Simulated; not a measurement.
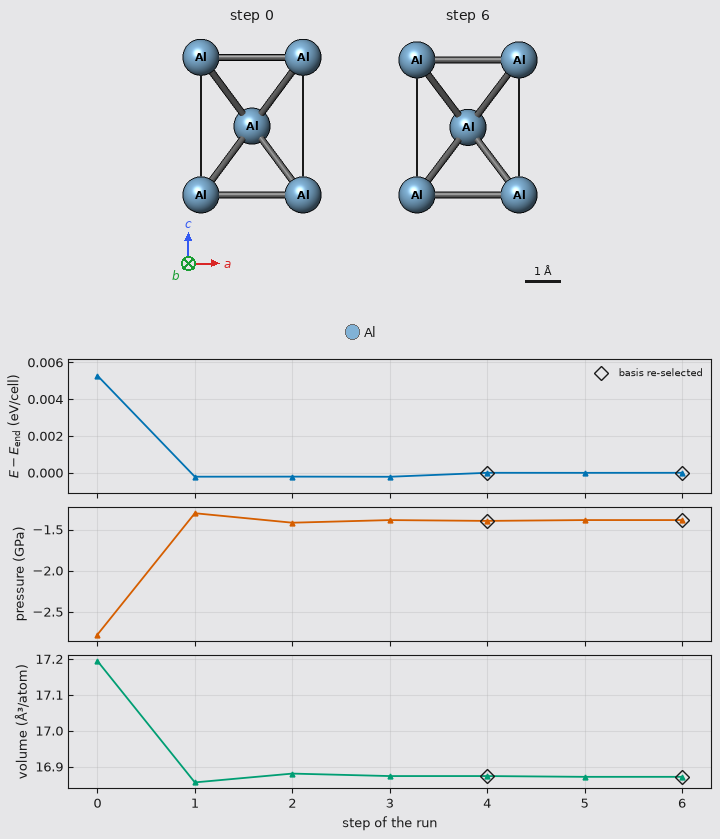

First and last geometry of a relaxation of solid Al (set up in I4/mmm), with the history of the run. A ball-and-stick model of the cell of the calculation, seen along the b axis.

Case: biaxial strain in the a-b plane of +3.0 %; c and atoms relaxed.

These are results of an electronic-structure code, DFT PBE, scalar-relativistic, plane waves, PAW, not measurements.

The input:
```yaml
crystal:
  lattice:
    - [2.0814347745, 2.0814347745, 0.0]
    - [-2.0814347745, 2.0814347745, 0.0]
    - [0.0, 0.0, 3.9688717448]
  atoms:
    - { symbol: Al, position: [0.0, 0.0, 0.0] }
    - { symbol: Al, position: [0.5, 0.5, 0.5] }
basis:
  ecutwfc: 420
kpoints:
  mp_grid: { grid: [18, 18, 14] }
hamiltonian:
  xc: pbe
scf:
  occupations: { method: gaussian, width: 0.1 }
output:
  forces: true
  stress: true
  eigenvalues: true
relax:
  adjacent_minimum: "off"
  f_tol: 0.008
  max_steps: 40
  cell: { stress_tol: 0.015, fix: [a, b, gamma] }
```

Command:
```bash
dft run input.yaml --threads 1 --pin off --max-ram 2560MiB --backend cpu --events-out ev --progress --plain --runs-dir out
```

Read the history and describe the run.

It converged. No atom moves by more than 0.005 Å relative to the cell. The drawn cell changes as follows: a = b unchanged at 2.944 Å, c 3.969 → 3.894 Å (−1.9 %); the volume changes by −1.9 %. Some distances before and after: Al1–Al2 2.876 → 2.850 Å. The space group stays I4/mmm (No. 139). After 4 accepted moves (6 points after the start) the energy has fallen by 5.3 meV per cell of the calculation. All forces vanish by symmetry, so only the cell relaxes. Pressure: −2.78 GPa at the start and −1.38 GPa at the end. At 2 points the geometry stayed and the basis and grid were re-selected for the new cell (energy shift of 0.2 meV per cell of the calculation at most each time). The run took 46 s on 1 thread of AMD EPYC 7R43 64-Core Processor (Zen 3) (shared host), peak memory 0.47 GiB.

```json
{"step": "0", "E − E(0), meV/atom": "0.00", "pressure, GPa": "-2.78", "volume, Å³/atom": "17.195", "note": ""}
{"step": "1", "E − E(0), meV/atom": "-2.75", "pressure, GPa": "-1.30", "volume, Å³/atom": "16.856", "note": ""}
{"step": "2", "E − E(0), meV/atom": "-2.75", "pressure, GPa": "-1.42", "volume, Å³/atom": "16.881", "note": ""}
{"step": "3", "E − E(0), meV/atom": "-2.75", "pressure, GPa": "-1.39", "volume, Å³/atom": "16.874", "note": ""}
{"step": "4", "E − E(0), meV/atom": "-2.64", "pressure, GPa": "-1.39", "volume, Å³/atom": "16.874", "note": "same geometry, new basis"}
{"step": "5", "E − E(0), meV/atom": "-2.64", "pressure, GPa": "-1.38", "volume, Å³/atom": "16.872", "note": ""}
{"step": "6", "E − E(0), meV/atom": "-2.64", "pressure, GPa": "-1.38", "volume, Å³/atom": "16.872", "note": "same geometry, new basis"}
```
